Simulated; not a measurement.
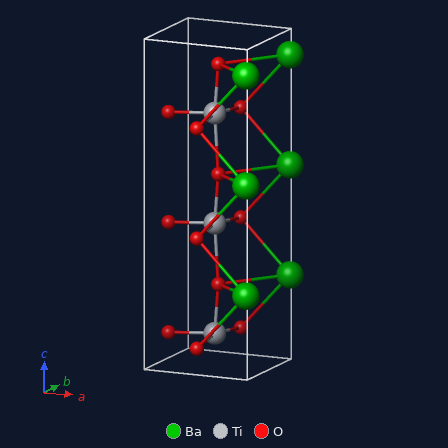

System: BaTiO₃, space group Amm2 (No. 38). The picture shows the cell.

Starting cell:
```
CELL_PARAMETERS angstrom
0.00000 2.89056 -2.91590
-3.97239 0.00000 0.00000
0.00000 8.67167 8.74770
ATOMIC_POSITIONS crystal
Ba 0.98840 0.00000 0.92072
Ba 0.98840 0.00000 0.25405
Ba 0.98840 0.00000 0.58738
Ti 0.47219 0.50000 0.09279
Ti 0.47219 0.50000 0.42612
Ti 0.47219 0.50000 0.75945
O 0.51271 0.00000 0.07928
O 0.51271 0.00000 0.41261
O 0.51271 0.00000 0.74595
O 0.02363 0.50000 0.08124
O 0.02363 0.50000 0.41457
O 0.02363 0.50000 0.74790
O 0.50684 0.50000 0.24231
O 0.50684 0.50000 0.57564
O 0.50684 0.50000 0.90897
```

How it was computed, with an electronic-structure code: rigid opening of a crystal across a plane by lengthening cell vector c along the normal, one cut a cell, unrelaxed, by plane-wave density functional theory with PAW datasets, free energies less that of the undisturbed cell; scalar-relativistic. Level: PBE, no spin polarisation.

- wave cutoff: 420 eV
- k mesh: 7×7×3
- occupations: Gaussian
- smearing width: 0.05 eV
- k shift: (0, 0, 0) (mesh steps)
- start: relaxed
- height of the cut: 0 (fraction of cell vector c)

Predict the separation energy and traction against opening. The opening takes the values −0.30, 0.00, 0.25, 0.50, 1.00, 1.50, 2.00, 3.00, 6.00 Å.

The energy rises on both sides of the starting structure, which is therefore the lowest of these points. The separation energy is 386.0 mJ/m² at opening −0.30 Å and 2312.2 mJ/m² at 6.00 Å; the lowest computed point is at opening 0.00 Å (0.0 mJ/m²). The traction goes from −31.42 GPa at opening −0.30 Å to 0.52 GPa at 6.00 Å, not monotonically, with a high of 10.92 GPa at 0.50 Å. The greatest sampled traction is 10.9 GPa.

```csv
opening (Å),separation energy (mJ/m²),traction (GPa)
-0.30,386.0,-31.42
0.00,0.0,-0.02
0.25,127.6,8.66
0.50,380.8,10.92
1.00,903.3,9.38
1.50,1305.3,6.79
2.00,1594.2,4.91
3.00,1949.8,2.48
6.00,2312.2,0.52
```

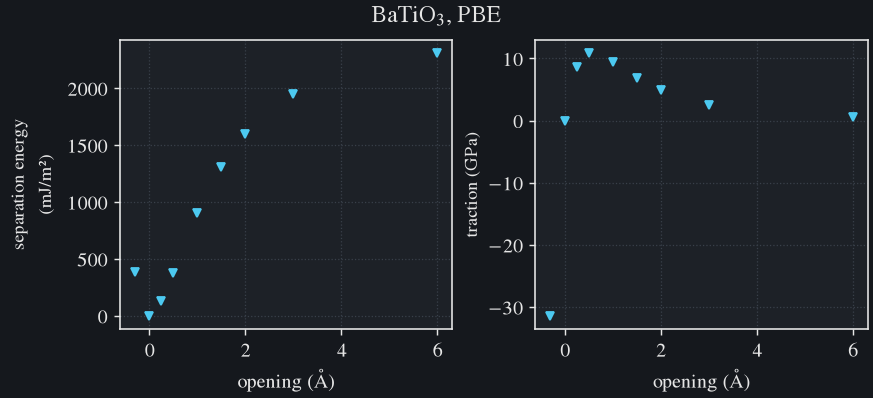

Note: gap closes along the scan on a mesh chosen for the insulator; no spin polarisation, a magnetic state may lie lower; odd k mesh can miss points on the zone edge.

Run times: 9 of the runs behind this (PBE single point; inputs of 15 atoms) took 55 s to 2.3 min of wall time each (median 77 s), on 2 threads of Intel Xeon at 2.5 GHz (Skylake/Cascade Lake). Launch command: `dft run input.yaml --threads 2 --pin off --max-ram 5120MiB --backend cpu --events-out ev --progress --plain --runs-dir out`. The hosts were shared with other jobs. The program was a development build.
